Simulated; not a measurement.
# Energy of SiO$_{2}$ along a strain of the cell

System: SiO$_{2}$ (9 atoms in the cell).
Method: DFT PBE+D3(BJ), scalar-relativistic, plane waves, PAW, no spin polarisation.

The 5 runs differ only in the geometry, by a strain of the cell at fixed fractional positions. Against run 3, the strain is εxx = η and εyy = η. The structure derives from an entry of the Crystallography Open Database.

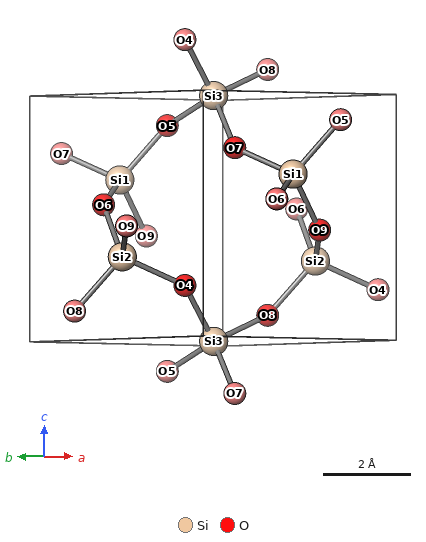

Figure 1. The structure of run 3 (ball-and-stick view of the cell of the calculation, seen at an oblique angle; neighbours outside the cell are drawn fainter; atoms are numbered from 1 in the order of the input).

### Input of run 3
```yaml
crystal:
  lattice:
    - [4.9152816797, 0.0, 0.0]
    - [-2.4576408399, 4.2567588014, 0.0]
    - [0.0, 0.0, 5.6931918096]
  atoms:
    - { symbol: Si, position: [0.4661190445, 0.0, 0.6666666667] }
    - { symbol: Si, position: [0.0, 0.4661190445, 0.3333333333] }
    - { symbol: Si, position: [0.5338809555, 0.5338809555, 0.0] }
    - { symbol: O, position: [0.2739841229, 0.4101484779, 0.2202283379] }
    - { symbol: O, position: [0.5898515221, 0.863835645, 0.8868950046] }
    - { symbol: O, position: [0.136164355, 0.7260158771, 0.5535616712] }
    - { symbol: O, position: [0.4101484779, 0.2739841229, 0.7797716621] }
    - { symbol: O, position: [0.863835645, 0.5898515221, 0.1131049954] }
    - { symbol: O, position: [0.7260158771, 0.136164355, 0.4464383288] }
basis:
  ecutwfc: 420
kpoints:
  mp_grid: { grid: [6, 6, 4] }
hamiltonian:
  xc: pbe
  dispersion: d3bj
scf:
  occupations: { method: gaussian, width: 0.05 }
output:
  forces: true
  stress: true
  eigenvalues: true
```

Command:
```bash
dft run input.yaml --threads 2 --pin off --max-ram 5120MiB --backend cpu --events-out ev --progress --plain --runs-dir out
```

Run 4 differs from it as follows:
```diff
-    - [4.9152816797, 0.0, 0.0]
-    - [-2.4576408399, 4.2567588014, 0.0]
+    - [5.0381637217, 0.0, 0.0]
+    - [-2.5190818609, 4.3631777714, 0.0]
```

### Results, with one run withheld

| run | strain parameter η (%) | free energy per atom, from the lowest run given (meV) | pressure (GPa) | gap on the mesh (eV) |
| --- | --- | --- | --- | --- |
| 1 | −5.0000 | 39.71 | 10.92 | 6.13 |
| 2 | −2.5000 | 0.00 | 0.13 | 5.79 |
| 3 | 0.0000 | 4.67 | −8.41 | 5.41 |
| 4 | 2.5000 | ? | ? | ? |
| 5 | 5.0000 | 120.30 | −20.28 | 4.55 |

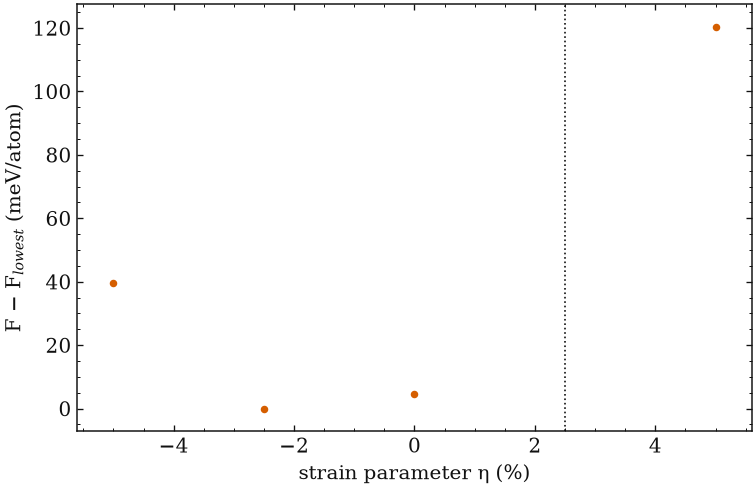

Figure 2. Free energy per atom of the runs given; the dotted line marks run 4.

What should run 4 give?

A quadratic polynomial in the coordinate, fitted to the 4 runs given, misses them by at most 1.95 meV per atom. With x = η + 0.6250, it reads F = −0.69626 + 4.3289 x + 3.0622 x² (meV per atom). At run 4 it gives 42.74 meV per atom, and the run itself gives 46.77. The fit has its minimum at η = −1.3318 %. The gap on the mesh goes, without turning, from 6.13 eV in run 1 to 4.55 eV in run 5; run 4 has 5.00 eV. These are gaps of this functional on this mesh, which can miss the band edges; they aren't the measured gap.

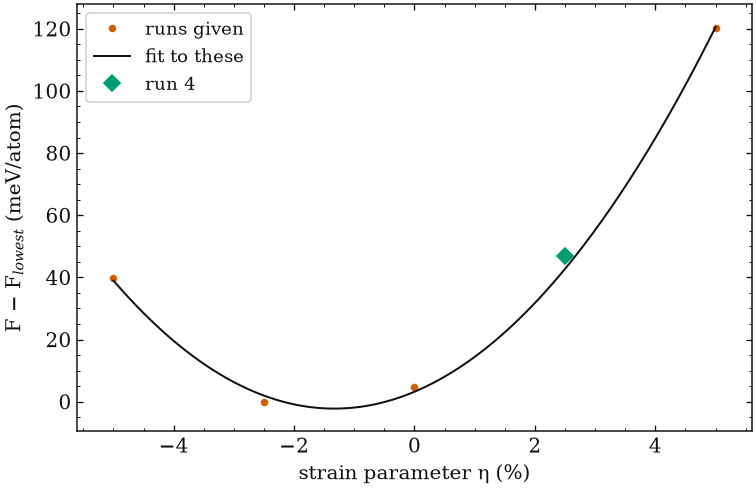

Figure 3. The fit and the withheld run.

### Output, shortened to warnings, some set-up lines, iterations and results (run 4)
```
Basis set: ecut = 420 eV, 2461 PW (Γ), exchange–correlation on 72×72×80 points (8 copies of the dense FFT grid, shifted against one another)
Symmetry: 6 space group operations
k-points: 24 of 144 (time reversal used)
Initial density: superposition of atomic densities (neutral atoms: chi_scale 0, normalization atom), corrected by the library's trained network
[...]
SCF iter   1: F=—  HF=-5322.834692 eV  |F-HF|=—  |Δ(HF+E_count)|=         —  Δρ=1.55e-3  dr2=1.63e-3  ethr=1.77e-3  ⟨swp⟩=6.5  Hψ=4195  notcnv=0  defer=21
SCF iter   2: F=—  HF=-5322.836896 eV  |F-HF|=—  |Δ(HF+E_count)|=   2.20e-3  Δρ=5.90e-4  dr2=2.01e-4  ethr=3.40e-6  ⟨swp⟩=2.4  Hψ=1585  notcnv=0  defer=50
SCF iter   3: F=—  HF=-5322.837462 eV  |F-HF|=—  |Δ(HF+E_count)|=   5.66e-4  Δρ=2.41e-4  dr2=4.76e-5  ethr=4.19e-7  ⟨swp⟩=2.1  Hψ=1129  notcnv=0  defer=26
SCF iter   4: F=—  HF=-5322.837564 eV  |F-HF|=—  |Δ(HF+E_count)|=   1.02e-4  Δρ=4.50e-5  dr2=2.66e-6  ethr=9.92e-8  ⟨swp⟩=2.0  Hψ=1160  notcnv=0  defer=26
SCF iter   5: F=—  HF=-5322.837569 eV  |F-HF|=—  |Δ(HF+E_count)|=   5.48e-6  Δρ=1.31e-5  dr2=1.91e-7  ethr=5.55e-9  ⟨swp⟩=2.0  Hψ=1114  notcnv=0  defer=26
SCF iter   6: F=-5322.837570 eV  HF=-5322.837570 eV  |F-HF|=2.38e-8  |Δ(HF+E_count)|=   6.02e-7  Δρ=3.43e-6  dr2=1.01e-8  ethr=2.08e-10  ⟨swp⟩=10.0  Hψ=3628  notcnv=0
SCF 1 converged in 6 iterations: F = -5322.837570 eV  dr2 = 1.01e-8
SCF converged after 6 iterations
Free energy (F): -5322.837570 eV
Harris-Foulkes:  -5322.837570 eV  (|F-HF|=2.38e-8)
Internal energy: -5322.837570 eV  (E = F + TS)
E sigma→0 (E₀):  -5322.837570 eV
Fermi energy:    4.177216 eV
--- Per-component energies (eV) ---
  E_band       = -232.316351
  E_kinetic    = 1187.163073
  E_local      = -2981.891525  (includes V_loc(G=0)·N_el)
  E_nonlocal   = 354.855520
  E_hartree    = 1068.889597
  E_xc         = -607.545291
  E_vxc        = -704.517425  (∫ρ·V_xc dr)
  E_paw        = -2489.990086  (= ΣΔE_a)
  E_vpaw       = -225.720082  (= ΣTr[D̂ρ^β])
  E_aug_tail   = 0.014956  (compensation charges beyond the density's cutoff)
  E_ewald      = -1853.184953
  E_disp       = -1.148861  (pairwise vdW)
  E_smearing   = -0.000000  (= −TS)
  E_closure    = 0.000000  (closes the sum)
  Σ components = -5322.837570   (vs F -5322.837570, Δ=0.00e0)
--- Forces (eV/Å), atoms counted from 1 ---
  atom   1  Si     0.26845928     0.00000000     0.00000000
  atom   2  Si    -0.13422964     0.23249256     0.00000000
  atom   3  Si    -0.13422964    -0.23249256    -0.00000000
  atom   4  O     -0.28975288     0.64305152    -0.65324223
  atom   5  O     -0.41202251    -0.57245912    -0.65324223
  atom   6  O      0.70177540    -0.07059241    -0.65324223
  atom   7  O      0.70177540     0.07059241     0.65324223
  atom   8  O     -0.28975288    -0.64305152     0.65324223
  atom   9  O     -0.41202251     0.57245912     0.65324223
  max |Σ_I F_I| component: 2.22e-16 eV/Å
--- Stress (GPa, compression-positive) ---
      -13.881404       0.000000      -0.000000
        0.000000     -13.881404      -0.000000
       -0.000000      -0.000000     -17.559551
  P = ⅓ Tr σ = -15.1075 GPa (-151.075 kbar)
```

Time and hardware: 5 timed runs behind this (PBE+D3(BJ) single point; inputs of 9 atoms) took 1.7 to 2 s of wall time each (median 1.9 s), on 2 threads of Intel Xeon 6975P-C (Granite Rapids). The hosts were shared, so the times are rough. The program was a development build.
